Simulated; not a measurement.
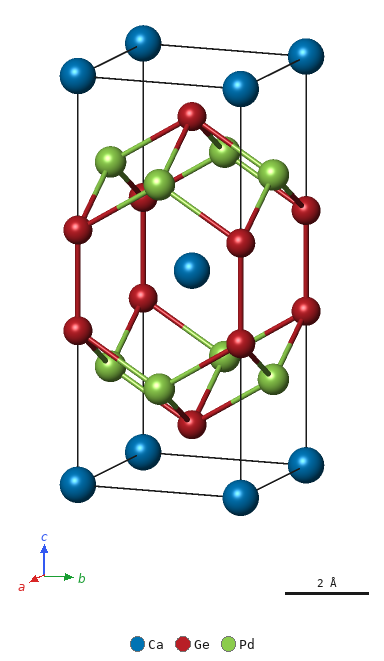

Phonons of solid CaGe2Pd2, space group I4/mmm (No. 139), at the zone centre. Style: ball-and-stick. Shown: the conventional cell (2 times the calculation's cell), slightly off an axis. Lengths and directions refer to the drawn axes. Only the shorter bonds are drawn.

These are results of DFT PBEsol, scalar-relativistic, plane waves, PAW, not measurements.

The input:
```yaml
crystal:
  lattice:
    - [-2.1303454, 2.1303454, 5.0659974358]
    - [2.1303454, -2.1303454, 5.0659974358]
    - [2.1303454, 2.1303454, -5.0659974358]
  atoms:
    - { symbol: Ca, position: [0.0, 0.0, 0.0] }
    - { symbol: Ge, position: [0.3768941179, 0.3768941179, 0.0] }
    - { symbol: Ge, position: [0.6231058821, 0.6231058821, 0.0] }
    - { symbol: Pd, position: [0.75, 0.25, 0.5] }
    - { symbol: Pd, position: [0.25, 0.75, 0.5] }
basis:
  ecutwfc: 420
kpoints:
  mp_grid: { grid: [12, 12, 12] }
hamiltonian:
  xc: pbesol
scf:
  occupations: { method: fermi_dirac, width: 0.15 }
output:
  eigenvalues: true
phonons:
  method: dfpt
  eigenvectors: true
```

Run as
```bash
dft run input.yaml --threads 2 --pin off --max-ram 7168MiB --backend cpu --events-out ev --progress --plain --runs-dir out
```

The frequencies depend somewhat on the k-mesh and the smearing.

List the optical modes.

Answer. The calculation's cell holds 5 atoms, so there are 12 optical modes, in 8 levels. The optical modes span 2E_g + B₁g + 2E_u + 2A₂u + A₁g. No level is unstable.

| level | symmetry | frequency (cm⁻¹) | activity |
| --- | --- | --- | --- |
| 1 | E_g | 80 | Raman-active |
| 2 | B₁g | 111 | Raman-active |
| 3 | E_u | 144 | infrared-active |
| 4 | A₂u | 158 | infrared-active |
| 5 | A₂u | 191 | infrared-active |
| 6 | E_u | 210 | infrared-active |
| 7 | E_g | 212 | Raman-active |
| 8 | A₁g | 235 | Raman-active |

In this calculation the crystal has no gap, so free carriers would screen its infrared response.

The modes drawn as arrows (one member of each degenerate set), 6 of the levels:

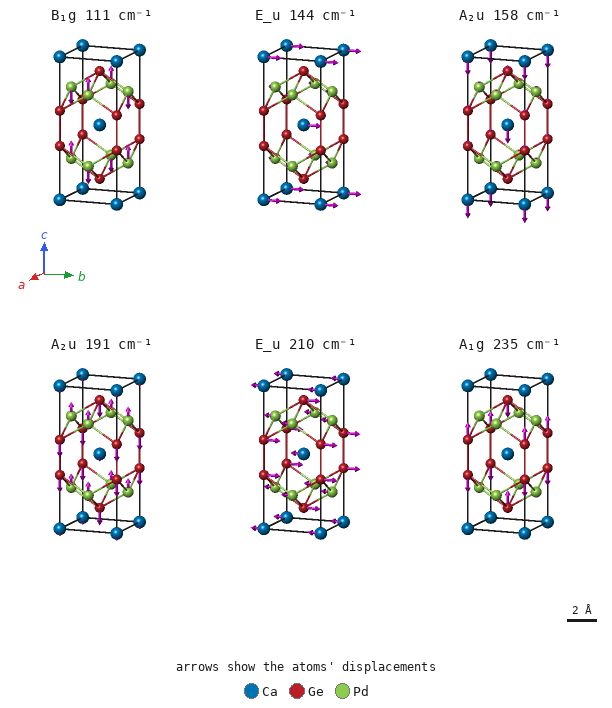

Timing: the PBEsol phonon run behind this needed 7.6 min (wall time) on 2 threads of Intel Xeon Platinum 8223CL (Skylake/Cascade Lake), with a peak memory of 3.4 GiB. The host was shared, and the program was a development build.
